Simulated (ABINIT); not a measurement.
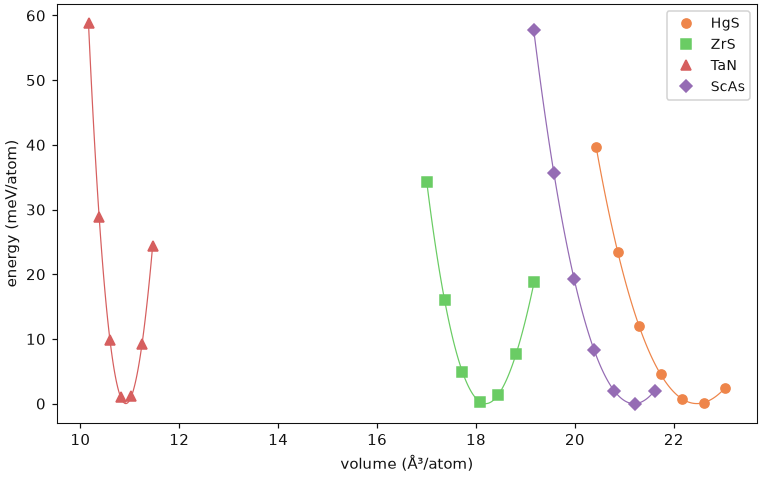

Energy against volume, with one curve for each compound, for HgS, ScAs, TaN and ZrS (all in space group Fm-3m (No. 225)).

Settings that differ: HgS: wave cutoff 544 eV, k mesh 8×8×8; ZrS: wave cutoff 544 eV, k mesh 9×9×9; TaN: wave cutoff 680 eV, k mesh 10×10×10; ScAs: wave cutoff 408 eV, k mesh 8×8×8.

The fitted equilibrium volumes, smallest first, are TaN 10.919, ZrS 18.193, ScAs 21.197, HgS 22.467 Å³/atom. The fitted bulk moduli, smallest first, are HgS 56.5, ScAs 80.8, ZrS 125.0, TaN 316.8 GPa.

How it was computed, with ABINIT 10.8.3: plane-wave DFT, no spin polarisation; energies at scaled volumes of the given cell, shape and fractions fixed, counted from the fit's minimum, third-order Birch-Murnaghan fit. Level: RPBE.

- occupations: Fermi–Dirac
- smearing width: 0.05 eV
- potentials: JTH PAW PBE v2.0

Caveats: pressures at fixed basis lie under the slope of the energies; spin-orbit coupling left out, heavy elements (HgS); the cutoff is too low for a sound stress, which is left out (TaN).

One of the inputs:
```
# Datasets: one volume each
ndtset 7
getwfk -1
scalecart1 3*0.9795861087
scalecart2 3*0.9864848297
scalecart3 3*0.9932883884
scalecart4 3*1.0000000000
scalecart5 3*1.0066227096
scalecart6 3*1.0131594038
scalecart7 3*1.0196128224

# Pseudopotentials
pp_dirpath "./"
pseudos "Ta.GGA_PBE-JTH.xml, N.GGA_PBE-JTH.xml"

# Structure
acell 3*1.0 Angstrom
rprim
     0.0000000000     2.2113230000     2.2113230000
     2.2113230000     0.0000000000     2.2113230000
     2.2113230000     2.2113230000     0.0000000000
ntypat 2
znucl 73 7
natom 2
typat 1 2
xred
     0.5000000000     0.5000000000     0.5000000000
     0.0000000000     0.0000000000     0.0000000000

# Plane-wave basis
ecut 680.284656 eV
pawecutdg 47.0

# k points
kptopt 1
ngkpt 10 10 10
nshiftk 1
shiftk 0.0 0.0 0.0

# Exchange and correlation
ixc 15

# Bands and occupations
nband 13
occopt 3
tsmear 0.00183747

# SCF cycle
nstep 100
tolvrs 1.0e-9

# Output
iomode 3
prtwf 1
prtden 0
prteig 0
prtebands 0
```

Command:
```bash
abinit run.abi > log 2>&1
```

Run times: 4 timed runs behind this (RPBE equation of state; inputs of 2 atoms) took 84 s to 3.5 min of wall time each, on one thread of various Arm Neoverse processors. The hosts were shared with other jobs, which can slow a run.
